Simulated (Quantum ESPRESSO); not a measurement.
**Run report: MnAlGe, band-structure run (part 3 of 3)**

The same run, continued: MnAlGe (6 atoms in the cell); Kohn-Sham DFT of a periodic cell, PBEsol, GBRV 1.5 PBEsol, spin-polarised (Quantum ESPRESSO 7.5); cutoff 612.26 eV, 7×7×5 k-mesh, fermi-dirac of 0.05 eV, collinear spins. The structure derives from an entry of the Crystallography Open Database.

The program's output, continued:
```
   -65.7138 -65.7073 -34.7027 -34.6997 -34.6725 -34.6695 -34.6110 -34.6036
   -12.3982 -12.3977 -12.3887 -12.3883 -12.3611 -12.3597 -12.3586 -12.3572
   -12.3506 -12.3496   2.1313   2.4925   4.7469   5.0852   9.4630   9.7991
     9.9055  10.3383  10.5899  10.6326  10.8175  11.0976  12.1401  12.3121
    12.9651  13.1475  13.9950  14.4220  14.8069  15.1926  15.7688  16.0604
    16.2081  16.6269  17.2242  17.7301  21.3702  21.7410

          k = 0.1545 0.1545 0.0000 (  3117 PWs)   bands (ev):

   -65.7223 -65.6988 -34.7557 -34.7244 -34.6459 -34.6210 -34.6142 -34.5939
   -12.3979 -12.3946 -12.3935 -12.3891 -12.3622 -12.3599 -12.3573 -12.3550
   -12.3549 -12.3503   0.4711   3.0101   6.2520   6.9232   8.3183   8.3487
     9.2141   9.4558  10.1914  11.4310  11.5935  11.9580  12.2848  12.5341
    13.2504  13.4472  13.4560  14.0594  15.5166  15.8556  16.0656  16.8020
    17.0101  17.1963  18.5150  18.6579  19.6051  19.8017

          k = 0.1545 0.1545 0.1427 (  3119 PWs)   bands (ev):

   -65.7223 -65.6988 -34.7557 -34.7244 -34.6459 -34.6210 -34.6142 -34.5939
   -12.3977 -12.3948 -12.3931 -12.3896 -12.3620 -12.3603 -12.3569 -12.3551
   -12.3547 -12.3504   0.6257   2.5782   6.3757   7.5344   7.9200   8.3866
     9.2093   9.8555  10.1990  11.0776  11.4827  11.9872  12.2199  12.5286
    13.1535  13.2760  13.8575  14.1620  14.9732  15.9038  16.2856  16.6796
    17.2334  17.2405  18.1079  18.4366  19.5118  19.7055

          k = 0.1545 0.1545 0.2854 (  3120 PWs)   bands (ev):

   -65.7223 -65.6988 -34.7557 -34.7244 -34.6459 -34.6210 -34.6142 -34.5939
   -12.3972 -12.3952 -12.3920 -12.3907 -12.3617 -12.3608 -12.3565 -12.3554
   -12.3543 -12.3506   1.0773   1.7794   6.7192   7.2681   8.4506   8.8032
     9.2040  10.1897  10.2437  10.5666  11.1201  12.0385  12.2837  12.5202
    12.7000  13.2618  13.8258  14.2053  14.9640  15.5658  16.7146  16.7487
    16.9291  17.5398  18.2778  18.4536  18.8226  20.1774

          k = 0.1545 0.3090 0.0000 (  3123 PWs)   bands (ev):

   -65.7187 -65.7024 -34.7521 -34.6956 -34.6762 -34.6192 -34.6167 -34.5979
   -12.3987 -12.3964 -12.3905 -12.3874 -12.3628 -12.3594 -12.3585 -12.3552
   -12.3527 -12.3496   1.0175   3.1352   6.0578   6.8303   7.3497   8.2449
     9.3763   9.4316  10.1564  11.2821  11.3838  11.7550  12.1866  12.5667
    12.8453  13.2668  13.3400  13.8376  14.8382  15.7530  16.6427  17.0461
    17.2313  18.1198  18.6313  18.7862  19.8729  20.6675

          k = 0.1545 0.3090 0.1427 (  3122 PWs)   bands (ev):

   -65.7187 -65.7024 -34.7521 -34.6956 -34.6761 -34.6192 -34.6167 -34.5979
   -12.3985 -12.3966 -12.3902 -12.3878 -12.3625 -12.3597 -12.3583 -12.3555
   -12.3525 -12.3496   1.1628   2.8503   5.7632   6.9738   7.6754   8.3917
     9.2878   9.7684  10.1840  11.0079  11.3878  11.7549  12.0699  12.5936
    12.8294  12.9648  13.7340  13.9871  14.9378  15.8946  16.2012  16.8565
    17.0667  17.6759  18.7672  18.8849  19.5558  20.6210

          k = 0.1545 0.3090 0.2854 (  3126 PWs)   bands (ev):

   -65.7187 -65.7024 -34.7521 -34.6956 -34.6762 -34.6192 -34.6167 -34.5979
   -12.3982 -12.3969 -12.3895 -12.3886 -12.3619 -12.3599 -12.3582 -12.3561
   -12.3522 -12.3497   1.5806   2.2130   5.8310   6.3585   8.4956   8.9510
     9.1871  10.1727  10.3189  10.5519  11.1318  11.7463  12.0227  12.5008
    12.7357  12.8864  13.8888  14.5138  14.9415  15.5736  15.9515  16.0501
    17.4548  17.5239  18.6037  19.1537  19.5777  20.2004

          k = 0.1545 0.4635 0.0000 (  3128 PWs)   bands (ev):

   -65.7134 -65.7076 -34.7352 -34.7081 -34.6646 -34.6372 -34.6106 -34.6038
   -12.3990 -12.3982 -12.3877 -12.3866 -12.3626 -12.3614 -12.3571 -12.3559
   -12.3504 -12.3493   1.8591   2.7646   5.6586   6.2883   7.7154   8.6010
     9.0300   9.5587  10.2073  10.7486  11.3105  11.4639  12.0569  12.3786
    12.6144  12.8337  13.3207  13.4886  15.2254  16.0164  16.3906  17.2778
    17.3854  18.2067  18.7225  19.0314  19.9730  20.4857

          k = 0.1545 0.4635 0.1427 (  3130 PWs)   bands (ev):

   -65.7134 -65.7076 -34.7352 -34.7081 -34.6645 -34.6372 -34.6106 -34.6039
   -12.3990 -12.3983 -12.3876 -12.3867 -12.3622 -12.3611 -12.3575 -12.3564
   -12.3503 -12.3493   1.9759   2.7602   5.2577   5.8759   8.3347   8.8930
     9.3667   9.5993  10.1255  10.6027  11.2341  11.4038  12.0632  12.3820
    12.6225  12.7552  13.6474  13.7469  14.8534  15.4458  16.5610  17.3447
    17.5013  17.9903  18.2685  18.8806  19.3444  19.8623

          k = 0.1545 0.4635 0.2854 (  3141 PWs)   bands (ev):

   -65.7134 -65.7076 -34.7352 -34.7081 -34.6645 -34.6372 -34.6106 -34.6039
   -12.3988 -12.3984 -12.3874 -12.3871 -12.3615 -12.3603 -12.3584 -12.3571
   -12.3501 -12.3492   2.2820   2.6281   4.9298   5.2562   9.0238   9.3309
     9.6394  10.1008  10.1897  10.3155  10.9472  11.1916  12.1019  12.3840
    12.6371  12.8096  14.0058  14.3402  14.6650  15.0117  15.7590  16.4957
    16.7360  17.5500  18.5785  19.0983  19.6919  20.8861

          k = 0.3090 0.3090 0.0000 (  3131 PWs)   bands (ev):

   -65.7161 -65.7049 -34.7636 -34.7112 -34.6617 -34.6137 -34.6087 -34.6006
   -12.3998 -12.3983 -12.3875 -12.3854 -12.3643 -12.3619 -12.3568 -12.3545
   -12.3509 -12.3488   1.5442   3.3045   6.4406   6.9255   7.0773   7.3930
     9.1211   9.4430   9.5589  10.7552  11.1767  11.2645  12.4472  12.7015
    12.7032  13.1369  13.2905  13.3588  14.2894  15.6699  15.6987  17.4943
    17.9721  18.8126  18.8231  19.8970  20.5013  21.0926

          k = 0.3090 0.3090 0.1427 (  3134 PWs)   bands (ev):

   -65.7161 -65.7049 -34.7636 -34.7112 -34.6617 -34.6137 -34.6087 -34.6007
   -12.3997 -12.3984 -12.3873 -12.3856 -12.3636 -12.3615 -12.3574 -12.3551
   -12.3508 -12.3488   1.6784   3.1096   6.0322   6.8343   7.0721   8.2302
     8.7960   9.5095   9.8817  10.5556  11.1353  11.3541  12.1982  12.6632
    12.7004  12.7912  13.6019  13.7697  14.7327  15.1557  16.1726  17.0469
    17.6265  18.4818  19.1126  20.0410  20.3472  20.6014

          k = 0.3090 0.3090 0.2854 (  3126 PWs)   bands (ev):

   -65.7161 -65.7049 -34.7636 -34.7112 -34.6617 -34.6137 -34.6087 -34.6007
   -12.3994 -12.3985 -12.3868 -12.3862 -12.3623 -12.3603 -12.3587 -12.3563
   -12.3506 -12.3489   2.0560   2.6149   5.8745   6.4157   7.4926   8.1310
     9.3621   9.7714  10.1488  10.3953  10.9261  11.4761  11.8534  12.4682
    12.6962  12.7318  14.0019  14.2236  14.4345  15.4706  15.8614  17.4051
    17.5676  17.6806  19.2749  19.7456  20.4062  20.5167

          k = 0.3090 0.4635 0.0000 (  3128 PWs)   bands (ev):

   -65.7125 -65.7085 -34.7599 -34.7412 -34.6325 -34.6135 -34.6094 -34.6047
   -12.4005 -12.3999 -12.3849 -12.3841 -12.3648 -12.3640 -12.3554 -12.3546
   -12.3491 -12.3484   2.3355   3.1045   6.0380   6.4205   7.4718   8.2215
     8.4979   9.0908   9.4530  10.0736  11.0170  11.0578  12.3021  12.4229
    12.7721  12.8927  13.2694  13.3249  14.3608  14.8272  15.9276  16.7293
    18.6855  19.7392  19.7824  19.8987  21.7132  21.7235

          k = 0.3090 0.4635 0.1427 (  3139 PWs)   bands (ev):

   -65.7125 -65.7085 -34.7598 -34.7412 -34.6325 -34.6135 -34.6094 -34.6048
   -12.4004 -12.3999 -12.3848 -12.3842 -12.3641 -12.3633 -12.3562 -12.3554
   -12.3491 -12.3484   2.4371   3.0938   5.7588   6.1599   7.4418   8.4127
     8.8937   9.1625   9.5700   9.8386  11.0295  11.0864  12.2163  12.4211
    12.7406  12.7679  13.5512  13.6869  14.4179  14.5220  16.4379  17.1767
    18.1692  18.6532  19.1226  19.8675  21.0557  22.0164

          k = 0.3090 0.4635 0.2854 (  3137 PWs)   bands (ev):

   -65.7125 -65.7085 -34.7598 -34.7412 -34.6325 -34.6135 -34.6094 -34.6048
   -12.4003 -12.4000 -12.3847 -12.3844 -12.3624 -12.3616 -12.3579 -12.3570
   -12.3490 -12.3484   2.6943   2.9830   5.4469   5.7454   7.7317   8.2285
     8.9174   9.2960   9.9703  10.2005  10.8414  11.0903  12.0796  12.4093
    12.6377  12.7433  13.9493  13.9860  14.5040  15.0210  15.9664  16.7731
    18.0807  18.8094  19.2147  19.6747  20.5732  20.8529

          k = 0.4635 0.4635 0.0000 (  3130 PWs)   bands (ev):

   -65.7112 -65.7097 -34.7699 -34.7633 -34.6110 -34.6078 -34.6061 -34.6042
   -12.4016 -12.4014 -12.3826 -12.3823 -12.3660 -12.3657 -12.3544 -12.3541
   -12.3479 -12.3476   2.9804   3.3425   6.1374   6.2362   7.0504   7.6905
     8.9482   8.9734   9.3337   9.4177  10.5403  10.7073  12.3149  12.3446
    12.8425  12.8796  13.2857  13.3115  14.0591  14.2098  15.4748  15.7541
    20.2652  20.6796  20.9831  21.7748  22.1779  22.6778

          k = 0.4635 0.4635 0.1427 (  3128 PWs)   bands (ev):

   -65.7112 -65.7097 -34.7699 -34.7633 -34.6110 -34.6078 -34.6061 -34.6042
   -12.4015 -12.4014 -12.3826 -12.3823 -12.3651 -12.3648 -12.3553 -12.3550
   -12.3479 -12.3476   3.0439   3.3466   6.2029   6.2970   6.7515   7.5855
     8.4562   8.8827   9.4527   9.7230  10.7531  10.7932  12.2731  12.3457
    12.8220  12.8420  13.5852  13.6580  14.2203  14.2849  15.7474  16.1127
    18.7619  19.1175  21.1215  21.5310  22.0166  22.3650

          k = 0.4635 0.4635 0.2854 (  3143 PWs)   bands (ev):

   -65.7112 -65.7097 -34.7699 -34.7633 -34.6110 -34.6078 -34.6062 -34.6042
   -12.4014 -12.4013 -12.3825 -12.3824 -12.3630 -12.3628 -12.3575 -12.3571
   -12.3479 -12.3477   3.1870   3.3197   6.0617   6.4437   6.7411   7.6132
     7.6904   8.2310  10.0565  10.1365  10.8170  10.9307  12.2009  12.3476
    12.7884  12.8399  13.9782  14.0538  14.5646  14.8386  16.3188  16.6962
    17.5529  17.9551  19.4491  19.8571  21.3099  22.3106

     the Fermi energy is    12.0832 ev

!    total energy              =    -861.95389034 Ry
     estimated scf accuracy    <          8.2E-10 Ry
     smearing contrib. (-TS)   =      -0.00211426 Ry
     internal energy E=F+TS    =    -861.95177609 Ry

     The total energy is F=E-TS. E is the sum of the following terms:
     one-electron contribution =    -581.10241987 Ry
     hartree contribution      =     334.37896563 Ry
     xc contribution           =    -176.62925395 Ry
     ewald contribution        =    -438.59906789 Ry

     total magnetization       =     3.49 Bohr mag/cell
     absolute magnetization    =     4.01 Bohr mag/cell

     convergence has been achieved in  17 iterations

     Forces acting on atoms (cartesian axes, Ry/au):

     atom    1 type  1   force =     0.00000000    0.00000000    0.00045474
     atom    2 type  1   force =     0.00000000    0.00000000   -0.00045474
     atom    3 type  2   force =     0.00000000    0.00000000    0.00000000
     atom    4 type  2   force =     0.00000000    0.00000000   -0.00000000
     atom    5 type  3   force =     0.00000000    0.00000000    0.03030995
     atom    6 type  3   force =     0.00000000    0.00000000   -0.03030995

     Total force =     0.042870     Total SCF correction =     0.000112

     Computing stress (Cartesian axis) and pressure

          total   stress  (Ry/bohr**3)                   (kbar)     P=      -56.21
  -0.00033013   0.00000000   0.00000000          -48.56        0.00        0.00
   0.00000000  -0.00033013   0.00000000            0.00      -48.56        0.00
   0.00000000   0.00000000  -0.00048602            0.00        0.00      -71.50

=------------------------------------------------------------------------------=
   JOB DONE.
=------------------------------------------------------------------------------=
```

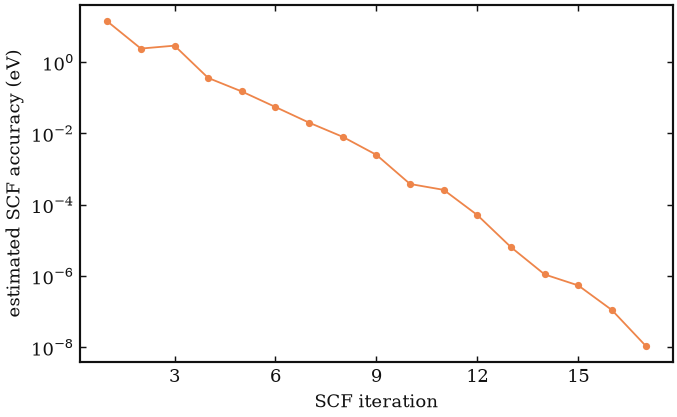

*Convergence of the self-consistent field: estimated SCF accuracy against the iteration.*

The field takes 17 iterations in all.

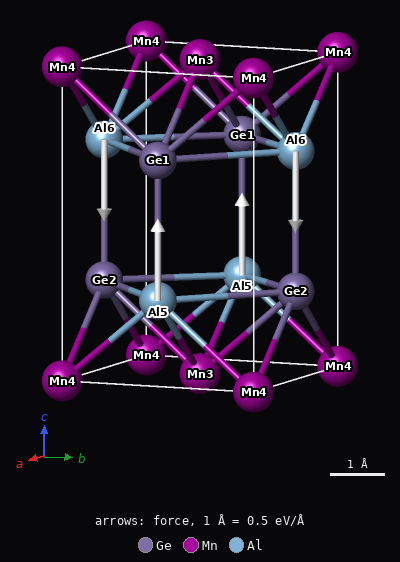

*Forces on the atoms as white arrows (ball-and-stick view of the cell of the calculation, seen slightly off an axis; atoms are numbered from 1 in the order of the input); the smallest are left out.*

The largest act on Al5, Al6 (0.78 eV/Å). The geometry is not a stationary point of this energy.

The run was set up as follows.

The input:
```
&CONTROL
  calculation = 'scf'
  prefix = 'pwscf'
  outdir = './tmp'
  pseudo_dir = './pseudo'
  tprnfor = .true.
  tstress = .true.
  disk_io = 'low'
/
&SYSTEM
  ibrav = 0
  celldm(1) = 8
  nat = 6
  ntyp = 3
  ecutwfc = 45
  ecutrho = 360
  nbnd = 46
  occupations = 'smearing'
  smearing = 'fd'
  degauss = 0.00367493
  nspin = 2
  starting_magnetization(1) = 0
  starting_magnetization(2) = 0.2667
  starting_magnetization(3) = 0
/
&ELECTRONS
  conv_thr = 1.2d-09
  electron_maxstep = 120
  mixing_beta = 0.3
/
ATOMIC_SPECIES
Ge    72.6300 ge_pbesol_v1.4.uspp.F.UPF
Mn    54.9380 mn_pbesol_v1.5.uspp.F.UPF
Al    26.9815 al_pbesol_v1.uspp.F.UPF
CELL_PARAMETERS alat
  0.9245485064732   0.0000000000000   0.0000000000000
  0.0000000000000   0.9245485064732   0.0000000000000
  0.0000000000000   0.0000000000000   1.4014681371756
ATOMIC_POSITIONS crystal
Ge     0.0000000000    0.5000000000    0.7200000000
Ge     0.5000000000    0.0000000000    0.2800000000
Mn     0.5000000000    0.5000000000    0.0000000000
Mn     0.0000000000    0.0000000000    0.0000000000
Al     0.0000000000    0.5000000000    0.2730000000
Al     0.5000000000    0.0000000000    0.7270000000
K_POINTS automatic
7 7 5 0 0 0
```

File bands.in:
```
&CONTROL
  calculation = 'bands'
  prefix = 'pwscf'
  outdir = './tmp'
  pseudo_dir = './pseudo'
  disk_io = 'low'
  verbosity = 'high'
/
&SYSTEM
  ibrav = 0
  celldm(1) = 8
  nat = 6
  ntyp = 3
  ecutwfc = 45
  ecutrho = 360
  nbnd = 46
  occupations = 'smearing'
  smearing = 'fd'
  degauss = 0.00367493
  nspin = 2
  starting_magnetization(1) = 0
  starting_magnetization(2) = 0.2667
  starting_magnetization(3) = 0
/
&ELECTRONS
  conv_thr = 1d-08
  electron_maxstep = 120
  mixing_beta = 0.3
  diago_full_acc = .true.
  startingwfc = 'random'
/
ATOMIC_SPECIES
Ge    72.6300 ge_pbesol_v1.4.uspp.F.UPF
Mn    54.9380 mn_pbesol_v1.5.uspp.F.UPF
Al    26.9815 al_pbesol_v1.uspp.F.UPF
CELL_PARAMETERS alat
  0.9245485064732   0.0000000000000   0.0000000000000
  0.0000000000000   0.9245485064732   0.0000000000000
  0.0000000000000   0.0000000000000   1.4014681371756
ATOMIC_POSITIONS crystal
Ge     0.0000000000    0.5000000000    0.7200000000
Ge     0.5000000000    0.0000000000    0.2800000000
Mn     0.5000000000    0.5000000000    0.0000000000
Mn     0.0000000000    0.0000000000    0.0000000000
Al     0.0000000000    0.5000000000    0.2730000000
Al     0.5000000000    0.0000000000    0.7270000000
K_POINTS crystal
60
 0.0000000000  0.0000000000  0.0000000000 1
 0.0000000000  0.0833333333  0.0000000000 1
 0.0000000000  0.1666666667  0.0000000000 1
 0.0000000000  0.2500000000  0.0000000000 1
 0.0000000000  0.3333333333  0.0000000000 1
 0.0000000000  0.4166666667  0.0000000000 1
 0.0000000000  0.5000000000  0.0000000000 1
 0.0833333333  0.5000000000  0.0000000000 1
 0.1666666667  0.5000000000  0.0000000000 1
 0.2500000000  0.5000000000  0.0000000000 1
 0.3333333333  0.5000000000  0.0000000000 1
 0.4166666667  0.5000000000  0.0000000000 1
 0.5000000000  0.5000000000  0.0000000000 1
 0.4444444444  0.4444444444  0.0000000000 1
 0.3888888889  0.3888888889  0.0000000000 1
 0.3333333333  0.3333333333  0.0000000000 1
 0.2777777778  0.2777777778  0.0000000000 1
 0.2222222222  0.2222222222  0.0000000000 1
 0.1666666667  0.1666666667  0.0000000000 1
 0.1111111111  0.1111111111  0.0000000000 1
 0.0555555556  0.0555555556  0.0000000000 1
 0.0000000000  0.0000000000  0.0000000000 1
 0.0000000000  0.0000000000  0.1250000000 1
 0.0000000000  0.0000000000  0.2500000000 1
 0.0000000000  0.0000000000  0.3750000000 1
 0.0000000000  0.0000000000  0.5000000000 1
 0.0000000000  0.0833333333  0.5000000000 1
 0.0000000000  0.1666666667  0.5000000000 1
 0.0000000000  0.2500000000  0.5000000000 1
 0.0000000000  0.3333333333  0.5000000000 1
 0.0000000000  0.4166666667  0.5000000000 1
 0.0000000000  0.5000000000  0.5000000000 1
 0.0714285714  0.5000000000  0.5000000000 1
 0.1428571429  0.5000000000  0.5000000000 1
 0.2142857143  0.5000000000  0.5000000000 1
 0.2857142857  0.5000000000  0.5000000000 1
 0.3571428571  0.5000000000  0.5000000000 1
 0.4285714286  0.5000000000  0.5000000000 1
 0.5000000000  0.5000000000  0.5000000000 1
 0.4500000000  0.4500000000  0.5000000000 1
 0.4000000000  0.4000000000  0.5000000000 1
 0.3500000000  0.3500000000  0.5000000000 1
 0.3000000000  0.3000000000  0.5000000000 1
 0.2500000000  0.2500000000  0.5000000000 1
 0.2000000000  0.2000000000  0.5000000000 1
 0.1500000000  0.1500000000  0.5000000000 1
 0.1000000000  0.1000000000  0.5000000000 1
 0.0500000000  0.0500000000  0.5000000000 1
 0.0000000000  0.0000000000  0.5000000000 1
 0.0000000000  0.5000000000  0.0000000000 1
 0.0000000000  0.5000000000  0.1000000000 1
 0.0000000000  0.5000000000  0.2000000000 1
 0.0000000000  0.5000000000  0.3000000000 1
 0.0000000000  0.5000000000  0.4000000000 1
 0.0000000000  0.5000000000  0.5000000000 1
 0.5000000000  0.5000000000  0.0000000000 1
 0.5000000000  0.5000000000  0.1250000000 1
 0.5000000000  0.5000000000  0.2500000000 1
 0.5000000000  0.5000000000  0.3750000000 1
 0.5000000000  0.5000000000  0.5000000000 1
```

Launched with:
```bash
OMP_NUM_THREADS=1 mpirun -n 2 pw.x -nk 2 -in pw.in > pw.out
OMP_NUM_THREADS=1 mpirun -n 2 pw.x -nk 2 -in bands.in > bands.out
```

Results in brief:

| quantity | value |
| --- | --- |
| outcome | converged |
| space group (tolerance 0.01 Å) | P4/nmm (129) |
| electrons treated | 64 |
| free energy | −11727.4801 eV |
| Fermi energy | 12.083 eV |
| gap on the k-point mesh | none (metallic) |
| net moment of the cell | 3.49 μB |
| integrated absolute moment | 4.01 μB |
| pressure | −5.62 GPa |
| largest force (length of the vector) | 0.779 eV/Å |
| hardware | 2 threads of Arm Neoverse V2, 112 GiB of memory available, shared host |
| wall time | 3.6 min (CPU time 7.2 min) |
| peak memory | 0.58 GiB |

Notes on the run: negative rho. The cell is under a tension of 5.6 GPa at this level, so it is not at its volume of zero pressure.
